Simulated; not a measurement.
**In₁₅ReSe₁₆: geometry relaxation (part 3 of 3)**

The same run, continued: In₁₅ReSe₁₆ (defect cell, 32 atoms in the cell); DFT PBE, scalar-relativistic, plane waves, PAW, spin-polarised; cutoff 420 eV, 3×3×1 k-mesh, Gaussian smearing of 0.05 eV, collinear spins. The structure derives from an entry of the Crystallography Open Database.

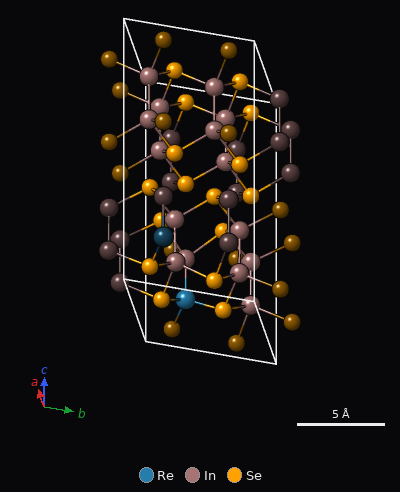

*The geometry at step 4 of the log (ball-and-stick view of the cell of the calculation, seen at an oblique angle; neighbours outside the cell are drawn fainter).*

## Output, continued
```
--- Löwdin populations: 32 sites ---
  site symbol       q [e]    m [muB]
     0     Re     14.5810     1.2265
     1     In     12.8353     0.0681
     2     In     12.8352     0.0682
     3     In     12.8353     0.0682
     4     In     12.7626     0.0011
     5     In     12.7627     0.0011
     6     In     12.7626     0.0011
     7     In     12.7600     0.0030
     8     In     12.8701     0.0212
     9     In     12.7555     0.0017
    10     In     12.7556     0.0017
    11     In     12.7556     0.0017
    12     In     12.7642     0.0011
    13     In     12.7642     0.0011
    14     In     12.7642     0.0011
    15     In     12.7599     0.0010
    16     Se     16.1708     0.0006
    17     Se     16.1783     0.0018
    18     Se     16.1775     0.0018
    19     Se     16.1779     0.0018
    20     Se     16.0960     0.0575
    21     Se     16.0955     0.0578
    22     Se     16.0957     0.0574
    23     Se     16.1848    -0.0040
    24     Se     16.2017     0.0016
    25     Se     16.1882     0.0003
    26     Se     16.1886     0.0003
    27     Se     16.1885     0.0003
    28     Se     16.1930     0.0135
    29     Se     16.1926     0.0135
    30     Se     16.1935     0.0135
    31     Se     16.1847     0.0177
  spilling = 0.002079 (of n_electrons = 466.000000)
settings of this run that can trade accuracy for cost: output.eigenvalues: false. Do not mix this run's numbers with those of runs without the same settings; the input reference describes each key
```

## Trajectory as extended XYZ (Å, eV, eV/Å), 6 frames, from step=1 to step=6
```
32
Lattice="8.1000 0.0000 0.0000 -4.0500 7.0148 0.0000 0.0000 0.0000 16.9300" Properties=species:S:1:pos:R:3:forces:R:3 step=1 energy=-182346.19482
Re   -0.0102    2.3628    2.6246    0.1785  -0.4358   0.2079
In   -2.0250    5.8457    2.6580   -0.2197   0.0255   2.8874
In    4.0500    2.3383    2.6580   -0.1804   0.2642   2.9649
In    2.0250    5.8457    2.6580   -0.2052  -0.0239   2.5651
In    2.0250    1.1691   11.1230   -0.0039   0.0028   2.8967
In    0.0000    4.6765   11.1230    0.0007  -0.0046   2.8963
In    6.0750    1.1691   11.1230    0.0039   0.0020   2.8949
In    4.0500    4.6765   11.1230   -0.0011   0.0005   2.8236
In    0.0116    2.3522    5.7750   -0.1242  -0.1386  -2.9875
In   -2.0250    5.8457    5.8070   -0.0149   0.0012  -2.8830
In    4.0500    2.3383    5.8070    0.0124  -0.0017  -2.8824
In    2.0250    5.8457    5.8070    0.0137   0.0148  -2.8545
In    2.0250    1.1691   14.2720   -0.0192   0.0120  -2.8717
In    0.0000    4.6765   14.2720   -0.0023  -0.0231  -2.8768
In    6.0750    1.1691   14.2720    0.0183   0.0143  -2.8737
In    4.0500    4.6765   14.2720    0.0024  -0.0027  -2.8053
Se    0.0000    2.3383   10.1919    0.0002   0.0002  -1.9875
Se   -2.0250    5.8457   10.1919   -0.0148  -0.0087  -2.0087
Se    4.0500    2.3383   10.1919   -0.0002   0.0178  -2.0074
Se    2.0250    5.8457   10.1919    0.0148  -0.0090  -2.0086
Se    2.0325    1.1692    1.7349   -2.0110   1.1173  -0.9629
Se   -0.0456    4.6161    1.7383    0.4651  -1.6726  -0.9343
Se    6.0780    1.2151    1.7527    2.0312   0.6845  -0.9783
Se    4.0500    4.6765    1.7269   -0.0403   0.0316  -1.9008
Se    0.0000    2.3383   15.2031    0.0012  -0.0020   1.9264
Se   -2.0250    5.8457   15.2031    0.0021  -0.0025   1.9894
Se    4.0500    2.3383   15.2031    0.0015   0.0017   1.9870
Se    2.0250    5.8457   15.2031   -0.0047   0.0004   1.9981
Se    2.0250    1.1691    6.7381   -0.1557   0.0862   1.9342
Se    0.0000    4.6765    6.7381   -0.0005  -0.1044   1.9742
Se    6.0750    1.1691    6.7381    0.2589   0.1457   1.8613
Se    4.0500    4.6765    6.7381   -0.0067   0.0067   2.0195
32
Lattice="8.1000 0.0000 0.0000 -4.0500 7.0148 0.0000 0.0000 0.0000 16.9300" Properties=species:S:1:pos:R:3:forces:R:3 step=2 energy=-182353.11862
Re    0.0020    2.3413    2.6634    0.1015  -0.2036   0.1075
In   -2.0320    5.8476    2.8332   -0.1285  -0.0482   0.6562
In    4.0447    2.3455    2.8349   -0.0413   0.1556   0.6771
In    2.0199    5.8456    2.8274    0.0149  -0.0524   0.5778
In    2.0250    1.1692   11.3026    0.0054  -0.0034   0.3471
In    0.0000    4.6765   11.3026   -0.0003   0.0059   0.3462
In    6.0750    1.1691   11.3025   -0.0052  -0.0029   0.3476
In    4.0499    4.6766   11.2975    0.0003   0.0001   0.3978
In    0.0070    2.3477    5.5803   -0.0298  -0.0386  -1.5037
In   -2.0258    5.8460    5.6287    0.0375   0.0292  -0.3458
In    4.0509    2.3379    5.6288   -0.0038  -0.0470  -0.3358
In    2.0256    5.8470    5.6306   -0.0417   0.0261  -0.3810
In    2.0243    1.1696   14.0935    0.0102  -0.0064  -0.4181
In   -0.0001    4.6756   14.0931    0.0016   0.0121  -0.4163
In    6.0757    1.1697   14.0934   -0.0099  -0.0081  -0.4175
In    4.0500    4.6765   14.0989   -0.0020   0.0017  -0.4380
Se    0.0000    2.3383   10.0952   -0.0001   0.0000  -0.4446
Se   -2.0254    5.8454   10.0933    0.0072   0.0043  -0.4625
Se    4.0500    2.3388   10.0934    0.0001  -0.0084  -0.4634
Se    2.0254    5.8454   10.0933   -0.0074   0.0045  -0.4633
Se    1.9381    1.2222    1.6981   -0.7116   0.3959  -0.2254
Se   -0.0301    4.5349    1.7023    0.1532  -0.4751  -0.2537
Se    6.1678    1.2516    1.7147    0.6463   0.2128  -0.2649
Se    4.0458    4.6797    1.6340   -0.0181   0.0104  -0.5671
Se    0.0001    2.3382   15.2959    0.0000  -0.0006   0.4762
Se   -2.0244    5.8458   15.3005    0.0209   0.0122   0.5374
Se    4.0501    2.3378   15.3004    0.0001  -0.0245   0.5385
Se    2.0242    5.8460   15.3011   -0.0215   0.0125   0.5368
Se    2.0152    1.1748    6.8298    0.0381  -0.0149   0.4604
Se   -0.0001    4.6674    6.8310   -0.0058   0.0527   0.4683
Se    6.0875    1.1764    6.8279   -0.0152   0.0036   0.4405
Se    4.0497    4.6767    6.8376    0.0048  -0.0057   0.4885
32
Lattice="8.1000 0.0000 0.0000 -4.0500 7.0148 0.0000 0.0000 0.0000 16.9300" Properties=species:S:1:pos:R:3:forces:R:3 step=3 energy=-182353.61139
Re    0.0071    2.3295    2.5649    0.0016   0.0133   0.3319
In   -2.0605    5.8327    2.8816   -0.0706  -0.0561   0.1972
In    4.0496    2.3702    2.8800   -0.0065   0.1018   0.2083
In    2.0703    5.8280    2.8808    0.0263  -0.0479   0.1784
In    2.0259    1.1683   11.2965    0.0121  -0.0081   0.0427
In   -0.0016    4.6813   11.2966   -0.0010   0.0149   0.0420
In    6.0698    1.1676   11.2966   -0.0123  -0.0069   0.0434
In    4.0471    4.6786   11.3041    0.0010   0.0002   0.0460
In    0.0004    2.3421    5.3805   -0.0135  -0.0197  -0.6831
In   -2.0503    5.8419    5.6651    0.0698   0.0393   0.0296
In    4.0423    2.3612    5.6637    0.0004  -0.0807   0.0330
In    2.0350    5.8402    5.6668   -0.0722   0.0410   0.0174
In    2.0397    1.1600   14.0933   -0.0144   0.0102  -0.0471
In    0.0014    4.6947   14.0934    0.0006  -0.0198  -0.0457
In    6.0627    1.1600   14.0936    0.0154   0.0098  -0.0457
In    4.0507    4.6782   14.1186   -0.0011  -0.0006  -0.0425
Se   -0.0026    2.3393   10.0392    0.0025   0.0001  -0.0453
Se   -2.0276    5.8461   10.0285   -0.0179  -0.0106  -0.0609
Se    4.0481    2.3405   10.0293    0.0002   0.0209  -0.0598
Se    2.0229    5.8465   10.0267    0.0206  -0.0115  -0.0591
Se    1.9208    1.2298    1.6714   -0.1217   0.0665  -0.1617
Se   -0.0046    4.5398    1.6918    0.0443  -0.0998  -0.1425
Se    6.1874    1.2387    1.6809    0.1177   0.0236  -0.1592
Se    4.0547    4.6712    1.5516   -0.0046   0.0077  -0.1240
Se    0.0016    2.3395   15.3307   -0.0037  -0.0017   0.0680
Se   -2.0178    5.8487   15.3908   -0.0093  -0.0022   0.0515
Se    4.0512    2.3320   15.3871   -0.0007   0.0077   0.0568
Se    2.0200    5.8491   15.3920    0.0069  -0.0019   0.0513
Se    1.9635    1.2052    6.8403    0.0188  -0.0066   0.0564
Se   -0.0089    4.6127    6.8333    0.0096   0.0305   0.0576
Se    6.1250    1.2072    6.8328   -0.0034  -0.0056   0.0584
Se    4.0429    4.6801    6.9575    0.0052  -0.0081   0.1103
32
Lattice="8.1000 0.0000 0.0000 -4.0500 7.0148 0.0000 0.0000 0.0000 16.9300" Properties=species:S:1:pos:R:3:forces:R:3 step=4 energy=-182353.65988
Re    0.0000    2.3348    2.5439   -0.0096   0.0036  -0.7522
In   -2.0766    5.8222    2.9276   -0.0194  -0.0168  -0.0041
In    4.0466    2.3934    2.9293    0.0016   0.0254  -0.0095
In    2.0771    5.8198    2.9308    0.0076  -0.0111  -0.0066
In    2.0359    1.1623   11.2952   -0.0200   0.0136  -0.0111
In   -0.0009    4.6924   11.2949    0.0007  -0.0245  -0.0108
In    6.0623    1.1624   11.2955    0.0200   0.0128  -0.0117
In    4.0489    4.6787   11.3048   -0.0007  -0.0016  -0.0070
In   -0.0003    2.3346    5.1859   -0.0025   0.0041   0.5525
In   -2.0423    5.8417    5.7132    0.0533   0.0201   0.0811
In    4.0487    2.3520    5.7153   -0.0027  -0.0503   0.0796
In    2.0389    5.8422    5.7157   -0.0509   0.0163   0.0790
In    2.0327    1.1653   14.0916    0.0146  -0.0099   0.0073
In   -0.0002    4.6880   14.0915   -0.0013   0.0171   0.0074
In    6.0656    1.1645   14.0920   -0.0144  -0.0085   0.0067
In    4.0486    4.6780   14.1157    0.0010   0.0013   0.0302
Se   -0.0009    2.3396   10.0482   -0.0003  -0.0008  -0.0152
Se   -2.0309    5.8436   10.0122    0.0144   0.0090   0.0045
Se    4.0492    2.3452   10.0149    0.0001  -0.0169   0.0012
Se    2.0289    5.8439   10.0120   -0.0141   0.0088   0.0041
Se    1.9138    1.2331    1.6651    0.0326  -0.0140   0.0174
Se   -0.0007    4.5470    1.6774    0.0038   0.0316   0.0176
Se    6.1832    1.2331    1.6707   -0.0236  -0.0117   0.0153
Se    4.0482    4.6768    1.5494    0.0075  -0.0079   0.0078
Se   -0.0010    2.3396   15.3490    0.0003   0.0007  -0.0139
Se   -2.0193    5.8503   15.3924   -0.0143  -0.0081   0.0046
Se    4.0493    2.3321   15.3922   -0.0009   0.0162   0.0038
Se    2.0176    5.8504   15.3942    0.0143  -0.0087   0.0023
Se    1.9050    1.2387    6.8113    0.0696  -0.0414  -0.0202
Se   -0.0017    4.5402    6.8001   -0.0024   0.0850  -0.0086
Se    6.1916    1.2390    6.8117   -0.0643  -0.0360  -0.0229
Se    4.0490    4.6759    7.0160    0.0003   0.0026  -0.0244
32
Lattice="8.1000 0.0000 0.0000 -4.0500 7.0148 0.0000 0.0000 0.0000 16.9300" Properties=species:S:1:pos:R:3:forces:R:3 step=5 energy=-182353.68970
Re   -0.0009    2.3368    2.4773    0.0036  -0.0032   0.0105
In   -2.0760    5.8176    2.9396    0.0115   0.0049  -0.0058
In    4.0502    2.3943    2.9389   -0.0016  -0.0107  -0.0020
In    2.0758    5.8181    2.9392   -0.0153   0.0046  -0.0042
In    2.0287    1.1683   11.2931    0.0194  -0.0155   0.0063
In   -0.0008    4.6815   11.2929   -0.0015   0.0259   0.0074
In    6.0687    1.1677   11.2929   -0.0193  -0.0137   0.0072
In    4.0485    4.6761   11.3056    0.0014   0.0033  -0.0047
In   -0.0010    2.3413    5.1996   -0.0026  -0.0051  -0.0058
In   -2.0285    5.8461    5.7309   -0.0111  -0.0039  -0.0043
In    4.0477    2.3444    5.7307    0.0011   0.0076  -0.0060
In    2.0259    5.8451    5.7304    0.0116  -0.0025  -0.0041
In    2.0436    1.1581   14.0900   -0.0217   0.0152   0.0035
In   -0.0016    4.7002   14.0900    0.0020  -0.0269   0.0015
In    6.0543    1.1588   14.0899    0.0218   0.0130   0.0037
In    4.0494    4.6776   14.1191   -0.0019  -0.0014  -0.0059
Se   -0.0014    2.3383   10.0329    0.0009   0.0016  -0.0005
Se   -2.0290    5.8449   10.0187   -0.0058  -0.0040  -0.0133
Se    4.0488    2.3420   10.0156   -0.0006   0.0077  -0.0089
Se    2.0267    5.8449   10.0176    0.0056  -0.0047  -0.0111
Se    1.9305    1.2232    1.6511   -0.0112   0.0059   0.0048
Se   -0.0005    4.5659    1.6542    0.0006  -0.0026   0.0007
Se    6.1687    1.2232    1.6495    0.0073   0.0039   0.0064
Se    4.0493    4.6757    1.5601    0.0033   0.0015   0.0155
Se   -0.0009    2.3391   15.3239   -0.0009  -0.0010   0.0330
Se   -2.0223    5.8487   15.3988    0.0029   0.0023  -0.0035
Se    4.0488    2.3349   15.3977    0.0005  -0.0046  -0.0009
Se    2.0200    5.8486   15.3974   -0.0027   0.0028  -0.0014
Se    1.9118    1.2354    6.8243   -0.0077   0.0059  -0.0113
Se   -0.0014    4.5500    6.8256    0.0003  -0.0117  -0.0143
Se    6.1841    1.2350    6.8224    0.0116   0.0069  -0.0076
Se    4.0490    4.6790    7.0102   -0.0015  -0.0014   0.0156
32
Lattice="8.1000 0.0000 0.0000 -4.0500 7.0148 0.0000 0.0000 0.0000 16.9300" Properties=species:S:1:pos:R:3:forces:R:3 step=6 energy=-182353.68971
Re   -0.0009    2.3368    2.4773    0.0036  -0.0031   0.0088
In   -2.0760    5.8176    2.9396    0.0116   0.0047  -0.0054
In    4.0502    2.3943    2.9389   -0.0015  -0.0107  -0.0016
In    2.0758    5.8181    2.9392   -0.0154   0.0045  -0.0038
In    2.0287    1.1683   11.2931    0.0194  -0.0154   0.0062
In   -0.0008    4.6815   11.2929   -0.0015   0.0258   0.0072
In    6.0687    1.1677   11.2929   -0.0193  -0.0136   0.0071
In    4.0485    4.6761   11.3056    0.0014   0.0032  -0.0050
In   -0.0010    2.3413    5.1996   -0.0026  -0.0049  -0.0057
In   -2.0285    5.8461    5.7309   -0.0108  -0.0039  -0.0040
In    4.0477    2.3444    5.7307    0.0011   0.0075  -0.0058
In    2.0259    5.8451    5.7304    0.0113  -0.0025  -0.0039
In    2.0436    1.1581   14.0900   -0.0215   0.0151   0.0034
In   -0.0016    4.7002   14.0900    0.0020  -0.0267   0.0014
In    6.0543    1.1588   14.0899    0.0216   0.0129   0.0036
In    4.0494    4.6776   14.1191   -0.0019  -0.0014  -0.0060
Se   -0.0014    2.3383   10.0329    0.0009   0.0016  -0.0005
Se   -2.0290    5.8449   10.0187   -0.0058  -0.0040  -0.0132
Se    4.0488    2.3420   10.0156   -0.0006   0.0077  -0.0088
Se    2.0267    5.8449   10.0176    0.0056  -0.0046  -0.0110
Se    1.9305    1.2232    1.6511   -0.0113   0.0059   0.0047
Se   -0.0005    4.5659    1.6542    0.0006  -0.0027   0.0005
Se    6.1687    1.2232    1.6495    0.0074   0.0039   0.0063
Se    4.0493    4.6757    1.5601    0.0033   0.0016   0.0154
Se   -0.0009    2.3391   15.3239   -0.0009  -0.0010   0.0330
Se   -2.0223    5.8487   15.3988    0.0029   0.0023  -0.0034
Se    4.0488    2.3349   15.3977    0.0005  -0.0046  -0.0008
Se    2.0200    5.8486   15.3974   -0.0027   0.0028  -0.0013
Se    1.9118    1.2354    6.8243   -0.0077   0.0059  -0.0113
Se   -0.0014    4.5500    6.8256    0.0003  -0.0117  -0.0141
Se    6.1841    1.2350    6.8224    0.0115   0.0069  -0.0076
Se    4.0490    4.6790    7.0102   -0.0015  -0.0014   0.0155
```

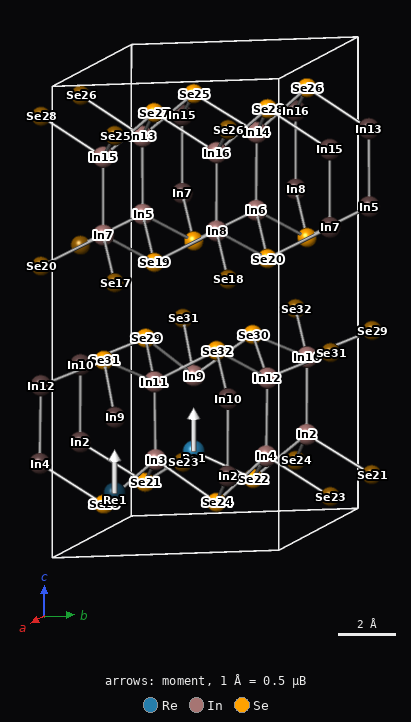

*Magnetic moments of the sites as white arrows (ball-and-stick view of the cell of the calculation, seen slightly off an axis; neighbours outside the cell are drawn fainter; atoms are numbered from 1 in the order of the input); small moments hardly show. The run is collinear, so the axis drawn is arbitrary.*

Site moments: Re1 (0.80 μB). They are counted near the atoms and needn't add up to the moment of the cell.

Run time: the run behind this (32 atoms in its input) took 4.6 min of wall time on 4 threads of Intel Xeon 6975P-C (Granite Rapids), with a peak memory of 5.5 GiB. The command was `dft run input.yaml --threads 4 --pin off --max-ram 10240MiB --backend cpu --events-out ev --progress --plain --runs-dir out`. The host was shared, so the time is rough. The program was a development build.
